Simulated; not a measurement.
ZrS₃

The calculation's input:

```
crystal:
  lattice:
    - [5.1938574792, 0.0, 0.0346253247]
    - [0.0, 3.6497056315, 0.0]
    - [-1.1307597659, 0.0, 9.7843653711]
  atoms:
    - { symbol: Zr, position: [0.2791058128, 0.75, 0.641373995] }
    - { symbol: Zr, position: [0.7208941872, 0.25, 0.358626005] }
    - { symbol: S, position: [0.8889603059, 0.75, 0.1983798703] }
    - { symbol: S, position: [0.1110396941, 0.25, 0.8016201297] }
    - { symbol: S, position: [0.2396615386, 0.25, 0.4501796978] }
    - { symbol: S, position: [0.7603384614, 0.75, 0.5498203022] }
    - { symbol: S, position: [0.5121734278, 0.25, 0.8022391185] }
    - { symbol: S, position: [0.4878265722, 0.75, 0.1977608815] }
basis:
  ecutwfc: 420
kpoints:
  mp_grid: { grid: [6, 8, 4] }
hamiltonian:
  xc: pbe
scf:
  occupations: { method: gaussian, width: 0.02 }
output:
  forces: true
  stress: true
  eigenvalues: true
  write_density: true
  write_potential: true
  elf: true
  volumetric_format: npy
relax:
  adjacent_minimum: "off"
  f_tol: 0.01
  max_steps: 80
  cell: { stress_tol: 0.05 }
```

Command:

```sh
dft run input.yaml --threads 1 --pin off --max-ram 2560MiB --backend cpu --events-out ev --progress --plain --runs-dir out
```

Below, planes, directions and counts refer to the conventional cell (a = 5.19 Å, b = 3.65 Å, c = 9.85 Å, α = 90.00°, β = 96.21°, γ = 90.00°).

Space group P2₁/m; a structure taken from a database or generated by program, which may or may not match a known phase.

All numbers below come from an electronic-structure code, DFT PBE, scalar-relativistic, plane waves, PAW.

In a PAW calculation such maps are meaningful between the atoms, not at the nuclei.

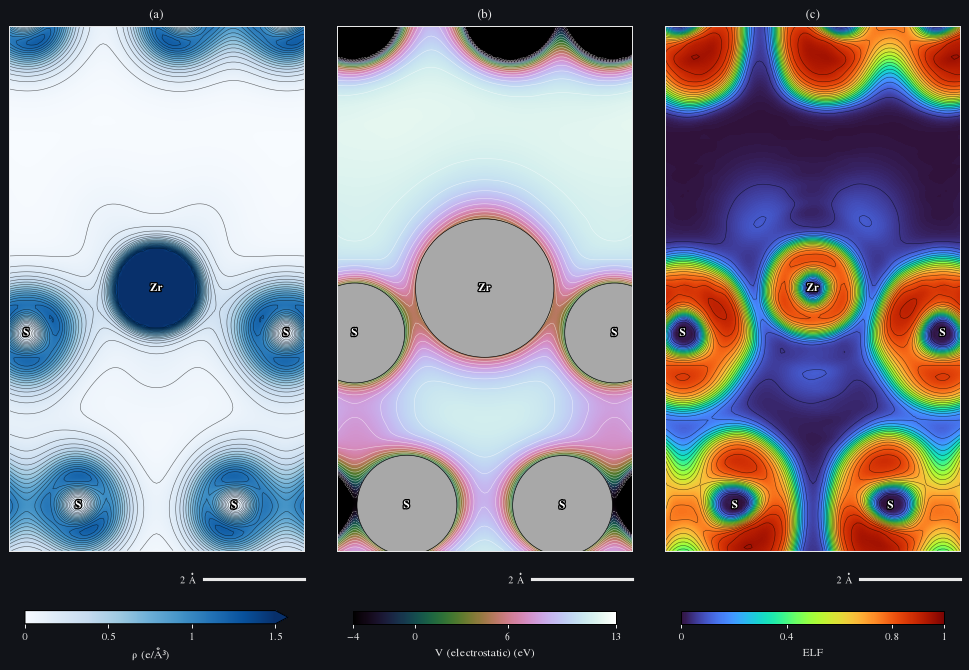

Figure 1. (a) valence electron density; (b) electrostatic potential (local pseudopotential plus Hartree) felt by an electron; (c) ELF on the (010) plane of the conventional cell. Grey discs cover the atomic cores in the potential map.

Question: Interpret the plot.

Answer:
- The section cuts through Zr and S sites.
- Zr–S (2.75 Å): the density is about 0.31 e/Å³ at the midpoint; the ELF peaks at about 0.90 in the valence shell of S, 0.9 Å from its nucleus, and is about 0.40 at the midpoint.
- Between the atoms the lowest density in this plane is 0.004 e/Å³.
- The features right at Zr lie inside the PAW spheres, where the map follows smoothed inner orbitals and isn't to be read closely.
- Outside the cores the potential energy rises away from the atoms and is highest about 2.3 Å from the nearest atoms; its zero is arbitrary.

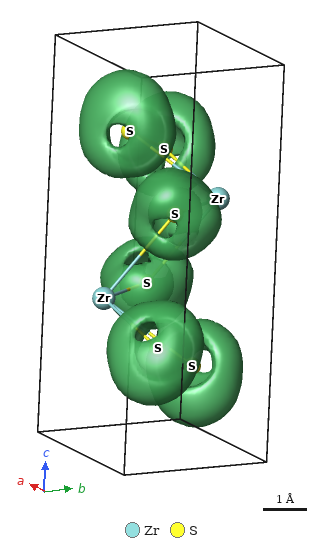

Figure 2. Isosurface of the ELF at 0.8 (green), seen at an oblique angle. Only the valence region is drawn (cores and ρ < 0.01 e/Å³ removed). Sticks mark near contacts.

Question: Identify the bonds, lone pairs and shells in this picture.

Answer: At this value the surface marks out six regions wrapped around S (the valence shell of each), counted in one cell of 8 atoms. Regions shared between cells count once. Profiles from the grid: S–S (2.08 Å): the ELF peaks at about 0.75 between the atoms (localised, covalent bonding). Zr–S (2.61 Å): the ELF peaks at about 0.90 in the valence shell of S, 0.8 Å from its nucleus, and is about 0.45 at the midpoint.

Question: Does the calculation make it a metal, or give it a gap?

Answer: It is gapped, with a Kohn–Sham gap of 1.1 eV at the computed k-points, an upper bound to the gap of this method.

Time and hardware: a run of the PBE cell relaxation behind this (8 atoms in its input) took 64 s of wall time on one thread of Arm Neoverse V2, with a peak memory of 0.64 GiB. The host was shared, and the program was a development build.
